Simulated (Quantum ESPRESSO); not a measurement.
# EuN (Fm-3m) in Quantum ESPRESSO: single point with PBE

Aim: the single point of EuN with PBE.

Program: Quantum ESPRESSO 7.5. These are calculated values, not measurements. Logs are shortened: lines on timing, memory, paths and dates and some standing lists are left out, and cuts for length are marked.

### 1 The crystal as given

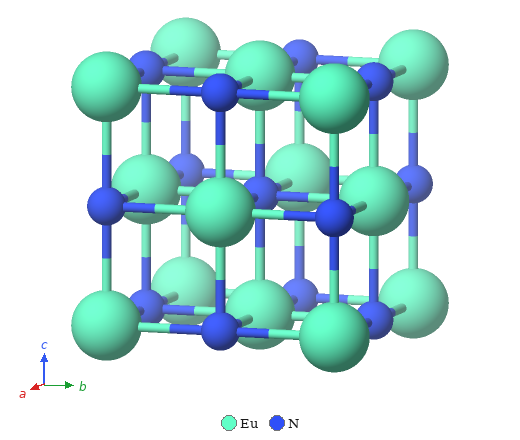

The structure, seen slightly off an axis (europium green, nitrogen blue).

### 2 Single point, PBE, collinear spin, ferromagnetic start

The input, run.py:

```python
import numpy as np
from ase.calculators.espresso import Espresso, EspressoProfile
from ase.io import read

atoms = read('POSCAR')
atoms.set_initial_magnetic_moments([7.0, 0.0])

input_data = {
    'control': {'calculation': 'scf', 'prefix': 'pwscf', 'outdir': './tmp', 'tprnfor': True, 'tstress': True, 'disk_io': 'nowf'},
    'system': {'ecutwfc': 60.0, 'ecutrho': 480.0, 'nbnd': 21, 'occupations': 'smearing', 'smearing': 'fd', 'degauss': 0.00367493, 'nspin': 2},
    'electrons': {'conv_thr': 4e-10, 'electron_maxstep': 120, 'mixing_beta': 0.3},
}
pseudopotentials = {'N': 'N.pbe-n-radius_5.UPF', 'Eu': 'Eu.paw.z_17.atompaw.wentzcovitch.v1.2.upf'}
profile = EspressoProfile(command='pw.x', pseudo_dir='pseudo')
dft = Espresso(profile=profile, input_data=input_data, pseudopotentials=pseudopotentials, kpts=(9, 9, 9), koffset=(0, 0, 0))
atoms.calc = dft

print(f'energy {atoms.get_potential_energy():.8f} eV')
print('forces (eV/A)')
print(np.round(atoms.get_forces(), 6))
print('stress (eV/A^3, Voigt)')
print(np.round(atoms.get_stress(), 8))
print(f'Fermi level {dft.get_fermi_level():.4f} eV')
```

The input, POSCAR:

```
EuN
1.0
    0.0000000000      2.5070000000      2.5070000000
    2.5070000000      0.0000000000      2.5070000000
    2.5070000000      2.5070000000      0.0000000000
Eu N
1 1
Direct
    0.0000000000      0.0000000000      0.0000000000
    0.5000000000      0.5000000000      0.5000000000
```

Potentials or basis: SSSP 1.3 efficiency PBE.

The run is started by

```sh
OMP_NUM_THREADS=1 python run.py
```

The log of the run:

```text
energy -9018.94389635 eV
forces (eV/A)
[[-0. -0.  0.]
 [ 0.  0. -0.]]
stress (eV/A^3, Voigt)
[-0.01487691 -0.01487691 -0.01487691 -0.         -0.         -0.        ]
Fermi level 13.7108 eV
```

espresso.pwi:

```text
&CONTROL
   calculation      = 'scf'
   tstress          = .true.
   tprnfor          = .true.
   outdir           = './tmp'
   prefix           = 'pwscf'
   disk_io          = 'nowf'
   pseudo_dir       = 'pseudo'
/
&SYSTEM
   nbnd             = 21
   ecutwfc          = 60.0
   ecutrho          = 480.0
   occupations      = 'smearing'
   degauss          = 0.00367493
   smearing         = 'fd'
   nspin            = 2
   starting_magnetization(1) = 7.0
   starting_magnetization(2) = 0.0
   ntyp             = 2
   nat              = 2
   ibrav            = 0
/
&ELECTRONS
   electron_maxstep = 120
   conv_thr         = 4e-10
   mixing_beta      = 0.3
/
&IONS
/
&CELL
/
&FCP
/
&RISM
/
ATOMIC_SPECIES
Eu  151.964 Eu.paw.z_17.atompaw.wentzcovitch.v1.2.upf
N  14.007 N.pbe-n-radius_5.UPF

K_POINTS automatic
9 9 9  0 0 0

CELL_PARAMETERS angstrom
0.00000000000000 2.50700000000000 2.50700000000000
2.50700000000000 0.00000000000000 2.50700000000000
2.50700000000000 2.50700000000000 0.00000000000000

ATOMIC_POSITIONS angstrom
Eu  0.0000000000 0.0000000000 0.0000000000  
N  2.5070000000 2.5070000000 2.5070000000
```

espresso.pwo:

```text
This program is part of the open-source Quantum ESPRESSO suite
     for quantum simulation of materials; please cite
         "P. Giannozzi et al., J. Phys.:Condens. Matter 21 395502 (2009);
         "P. Giannozzi et al., J. Phys.:Condens. Matter 29 465901 (2017);
         "P. Giannozzi et al., J. Chem. Phys. 152 154105 (2020);
     in publications or presentations arising from this work. More details at

Warning: card &CELL ignored
Warning: card &FCP ignored
Warning: card &RISM ignored

     file Eu.paw.z_17.atompaw.wentzcovitch.v1.2.upf: wavefunction(s)  6S 0P 5D 0D 4F 0F renormalized
     Message from routine setup:
     using ibrav=0 with symmetry is DISCOURAGED, use correct ibrav instead

     G-vector sticks info
     --------------------
     sticks:   dense  smooth     PW     G-vecs:    dense   smooth      PW
     Sum        1495     745    223                37917    13371    2229

     Using Slab Decomposition

     bravais-lattice index     =            0
     lattice parameter (alat)  =       6.6999  a.u.
     unit-cell volume          =     212.6619 (a.u.)^3
     number of atoms/cell      =            2
     number of atomic types    =            2
     number of electrons       =        22.00
     number of Kohn-Sham states=           21
     kinetic-energy cutoff     =      60.0000  Ry
     charge density cutoff     =     480.0000  Ry
     scf convergence threshold =      4.0E-10
     mixing beta               =       0.3000
     number of iterations used =            8  plain     mixing
     Exchange-correlation= PBE
                           (   1   4   3   4   0   0   0)

     celldm(1)=   6.699898  celldm(2)=   0.000000  celldm(3)=   0.000000
     celldm(4)=   0.000000  celldm(5)=   0.000000  celldm(6)=   0.000000

     crystal axes: (cart. coord. in units of alat)
               a(1) = (   0.000000   0.707107   0.707107 )
               a(2) = (   0.707107   0.000000   0.707107 )
               a(3) = (   0.707107   0.707107   0.000000 )

     reciprocal axes: (cart. coord. in units 2 pi/alat)
               b(1) = ( -0.707107  0.707107  0.707107 )
               b(2) = (  0.707107 -0.707107  0.707107 )
               b(3) = (  0.707107  0.707107 -0.707107 )

     PseudoPot. # 1 for Eu read from file:
     Eu.paw.z_17.atompaw.wentzcovitch.v1.2.upf
     Pseudo is Projector augmented-wave + core cor, Zval = 17.0
     Generated using ATOMPAW code
     Shape of augmentation charge: BESSEL
     Using radial grid of 1109 points,  8 beta functions with:
                l(1) =   0
                l(2) =   0
                l(3) =   1
                l(4) =   1
                l(5) =   2
                l(6) =   2
                l(7) =   3
                l(8) =   3
     Q(r) pseudized with 0 coefficients

     PseudoPot. # 2 for N  read from file:
     N.pbe-n-radius_5.UPF
     Pseudo is Ultrasoft + core correction, Zval =  5.0
     Generated using "atomic" code by A. Dal Corso  v.5.1
     Using radial grid of 1085 points,  4 beta functions with:
                l(1) =   0
                l(2) =   0
                l(3) =   1
                l(4) =   1
     Q(r) pseudized with 0 coefficients

     atomic species   valence    mass     pseudopotential
     Eu               17.00   151.96400     Eu( 1.00)
     N                 5.00    14.00700     N ( 1.00)

     Starting magnetic structure
     atomic species   magnetization
     Eu              0.412
     N               0.000

     48 Sym. Ops., with inversion, found

   Cartesian axes

     site n.     atom                  positions (alat units)
         1        Eu     tau(   1) = (   0.0000000   0.0000000   0.0000000  )
         2        N      tau(   2) = (   0.7071068   0.7071068   0.7071068  )

     number of k points=    35  Fermi-Dirac smearing, width (Ry)=  0.0037
                       cart. coord. in units 2pi/alat
        k(    1) = (   0.0000000   0.0000000   0.0000000), wk =   0.0013717
        k(    2) = (   0.0785674   0.0785674  -0.0785674), wk =   0.0109739
        k(    3) = (   0.1571348   0.1571348  -0.1571348), wk =   0.0109739
        k(    4) = (   0.2357023   0.2357023  -0.2357023), wk =   0.0109739
        k(    5) = (   0.3142697   0.3142697  -0.3142697), wk =   0.0109739
        k(    6) = (   0.1571348   0.0000000  -0.0000000), wk =   0.0082305
[... 27 lines left out ...]
        k(   34) = (  -0.0000000  -0.4714045   0.6285394), wk =   0.0329218
        k(   35) = (  -0.0785674  -0.3928371   0.7071068), wk =   0.0329218

     Dense  grid:    37917 G-vectors     FFT dimensions: (  48,  48,  48)

     Smooth grid:    13371 G-vectors     FFT dimensions: (  36,  36,  36)

     Generating pointlists ...
     new r_m :   0.2917 (alat units)  1.9542 (a.u.) for type    1
     new r_m :   0.2917 (alat units)  1.9542 (a.u.) for type    2

     Initial potential from superposition of free atoms

     starting charge      21.9953, renormalised to      22.0000
     Starting wfcs are   36 randomized atomic wfcs

     Self-consistent Calculation

     iteration #  1     ecut=    60.00 Ry     beta= 0.30
     Davidson diagonalization with overlap
     ethr =  1.00E-02,  avg # of iterations =  2.5

     total energy              =    -662.60337393 Ry
     estimated scf accuracy    <       0.75789956 Ry

     total magnetization       =     6.00 Bohr mag/cell
     absolute magnetization    =     6.41 Bohr mag/cell

     iteration #  2     ecut=    60.00 Ry     beta= 0.30
     Davidson diagonalization with overlap
     ethr =  3.44E-03,  avg # of iterations =  1.8

     total energy              =    -662.66280954 Ry
     estimated scf accuracy    <       0.85147016 Ry

     total magnetization       =     7.24 Bohr mag/cell
     absolute magnetization    =     7.27 Bohr mag/cell
[... 131 lines left out ...]
     iteration # 16     ecut=    60.00 Ry     beta= 0.30
     Davidson diagonalization with overlap
     ethr =  5.62E-12,  avg # of iterations =  3.9

     total energy              =    -662.88020785 Ry
     estimated scf accuracy    <          1.2E-09 Ry

     total magnetization       =     6.00 Bohr mag/cell
     absolute magnetization    =     6.79 Bohr mag/cell

     iteration # 17     ecut=    60.00 Ry     beta= 0.30
     Davidson diagonalization with overlap
     ethr =  5.35E-12,  avg # of iterations =  2.0

     Magnetic moment per site  (integrated on atomic sphere of radius R)
     atom   1 (R=0.292)  charge= 13.5201  magn=  6.1355
     atom   2 (R=0.292)  charge=  5.2955  magn= -0.3920

     End of self-consistent calculation

 ------ SPIN UP ------------

          k = 0.0000 0.0000 0.0000 (  1687 PWs)   bands (ev):

   -26.9846  -5.0599  -5.0599  -5.0599   1.2737  12.4080  12.4080  12.4080
    13.1304  13.4271  13.4271  13.4271  15.1560  15.1560  15.1560  16.9055
    16.9055  16.9055  17.5521  19.1095  19.1095

          k = 0.0786 0.0786-0.0786 (  1684 PWs)   bands (ev):

   -26.9713  -5.2542  -5.0722  -5.0722   1.5111  12.1809  12.3544  12.3544
    13.1367  13.3932  13.3932  13.4280  14.5212  14.7128  14.7128  17.1169
    17.2621  17.2621  18.3204  19.7926  19.7926

          k = 0.1571 0.1571-0.1571 (  1657 PWs)   bands (ev):

   -26.9376  -5.6976  -5.1030  -5.1030   2.0699  11.4878  12.1807  12.1807
    13.1618  13.3228  13.3228  13.4304  13.8329  14.0261  14.0261  17.5612
    18.1357  18.1357  19.7348  21.2799  21.2799

          k = 0.2357 0.2357-0.2357 (  1670 PWs)   bands (ev):
[... 179 lines left out ...]
          k =-0.0000-0.4714 0.6285 (  1668 PWs)   bands (ev):

   -26.8342  -5.9214  -5.7327  -5.4524   2.0288  11.8088  12.4796  12.7779
    13.2457  13.3171  13.3483  13.3901  13.4010  13.4278  13.8290  16.5475
    19.6519  21.3806  21.9384  22.9180  25.6396

          k =-0.0786-0.3928 0.7071 (  1673 PWs)   bands (ev):

   -26.8356  -5.8986  -5.7137  -5.5048   2.1576  11.5563  12.5662  12.5909
    13.2644  13.2864  13.3487  13.3625  13.4245  13.4648  13.6620  17.4821
    18.5900  21.3065  22.0138  23.2435  25.9800

 ------ SPIN DOWN ----------

          k = 0.0000 0.0000 0.0000 (  1687 PWs)   bands (ev):

   -24.2073  -2.9434  -2.9434  -2.9434   0.8718  13.1346  13.1346  13.1346
    17.3897  17.7704  17.7704  17.7704  18.0695  18.1047  18.1047  18.1047
    18.4210  18.4210  18.4210  20.0225  20.0225

          k = 0.0786 0.0786-0.0786 (  1684 PWs)   bands (ev):

   -24.1906  -3.2444  -2.9565  -2.9565   1.1897  12.6505  12.8845  12.8845
    17.0774  17.7191  17.7191  17.9230  18.1064  18.1717  18.1717  18.5138
    18.5149  18.5149  18.8267  20.6746  20.6746

          k = 0.1571 0.1571-0.1571 (  1657 PWs)   bands (ev):

   -24.1478  -3.8642  -2.9893  -2.9893   1.8564  11.6537  12.3360  12.3360
    16.9369  17.6814  17.6814  17.9719  18.0267  18.0267  18.1106  19.0256
    19.2782  19.2782  20.0700  22.0804  22.0804

          k = 0.2357 0.2357-0.2357 (  1670 PWs)   bands (ev):
[... 179 lines left out ...]
          k =-0.0000-0.4714 0.6285 (  1668 PWs)   bands (ev):

   -24.0165  -3.9911  -3.8398  -3.4427   1.6604  11.8517  12.6713  12.8296
    16.2832  17.5354  17.7587  17.8224  17.8699  18.0179  18.0975  18.5670
    20.6107  22.1890  23.2207  23.8633  26.3392

          k =-0.0786-0.3928 0.7071 (  1673 PWs)   bands (ev):

   -24.0183  -4.0223  -3.7406  -3.5453   1.8278  11.5267  12.6258  12.7549
    16.8620  17.3430  17.7862  17.7956  17.8931  18.0176  18.0482  18.9446
    19.6591  22.1479  23.2982  24.2090  26.5831

     the Fermi energy is    13.7108 ev

!    total energy              =    -662.88020785 Ry
     estimated scf accuracy    <          1.7E-10 Ry
     smearing contrib. (-TS)   =      -0.00173465 Ry
     internal energy E=F+TS    =    -662.87847320 Ry

     The total energy is F=E-TS. E is the sum of the following terms:
     one-electron contribution =     -54.13561679 Ry
     hartree contribution      =      46.61069847 Ry
     xc contribution           =     -26.59023708 Ry
     ewald contribution        =    -171.49196814 Ry
     one-center paw contrib.   =    -457.27134966 Ry

     total magnetization       =     6.00 Bohr mag/cell
     absolute magnetization    =     6.79 Bohr mag/cell

     convergence has been achieved in  17 iterations

     Forces acting on atoms (cartesian axes, Ry/au):

     atom    1 type  1   force =    -0.00000000   -0.00000000    0.00000000
     atom    2 type  2   force =     0.00000000    0.00000000   -0.00000000

     Total force =     0.000000     Total SCF correction =     0.000000

     Computing stress (Cartesian axis) and pressure

          total   stress  (Ry/bohr**3)                   (kbar)     P=       23.83
   0.00016203   0.00000000   0.00000000           23.83        0.00        0.00
   0.00000000   0.00016203   0.00000000            0.00       23.83        0.00
   0.00000000   0.00000000   0.00016203            0.00        0.00       23.83

=------------------------------------------------------------------------------=
   JOB DONE.
=------------------------------------------------------------------------------=
```

Wall time 1.8 min (1 thread of Arm Neoverse V2, shared host); peak memory 0.44 GiB.

Results:

| Property | Result |
| --- | --- |
| Free energy | -9018.9447 eV |
| Pressure | 2.4 GPa |
| Band gap on the k mesh | none (metal or under the smearing width) |
| Net moment | 6.00 μB per cell |
| Absolute moment | 6.79 μB per cell |
| Site moments | Eu +6.14; N -0.39 μB |
| Valence electrons inside the program's atomic spheres | Eu 13.52; N 5.30 |

Levels at points of the mesh, in eV from the Fermi level:
Spin up:
| k point | band 11 | band 12 | band 13 | band 14 | band 15 | band 16 | band 17 | band 18 |
| --- | --- | --- | --- | --- | --- | --- | --- | --- |
| (0.00, 0.00, 0.00) | -0.28 | -0.28 | 1.45 | 1.45 | 1.45 | 3.19 | 3.19 | 3.19 |
Spin down:
```
           k point  band 4  band 5  band 6  band 7  band 8  band 9  band 10  band 11  band 12  band 13
(0.00, 0.00, 0.00)  -16.65  -12.84   -0.58   -0.58   -0.58    3.68     4.06     4.06     4.06     4.36
```

Caveat: spin-orbit coupling is left out, which moves the levels of the heavy elements; without U or exact exchange the open f shell lies at the Fermi level, which spoils levels, moments and volumes. With open d or f shells a metallic result of PBE can be an artefact of self-interaction; +U or a hybrid may open a gap.

### 3 The reference run

An earlier run on the cell as given: functional PBE; potentials or basis SSSP 1.3 efficiency PBE; cutoff 816 eV; density cutoff 6531 eV; k mesh 9 × 9 × 9; occupations fermi-dirac, width 0.05 eV; collinear spin, ferromagnetic start; starting moments [7.0, 0.0] μB.

- Pressure: 2.4 GPa
- Band gap on the k mesh: none (metal or under the smearing width)
- Net moment: 6.00 μB per cell
- Absolute moment: 6.79 μB per cell
- Site moments: Eu +6.14; N -0.39 μB
- Valence electrons inside the program's atomic spheres: Eu 13.52; N 5.30
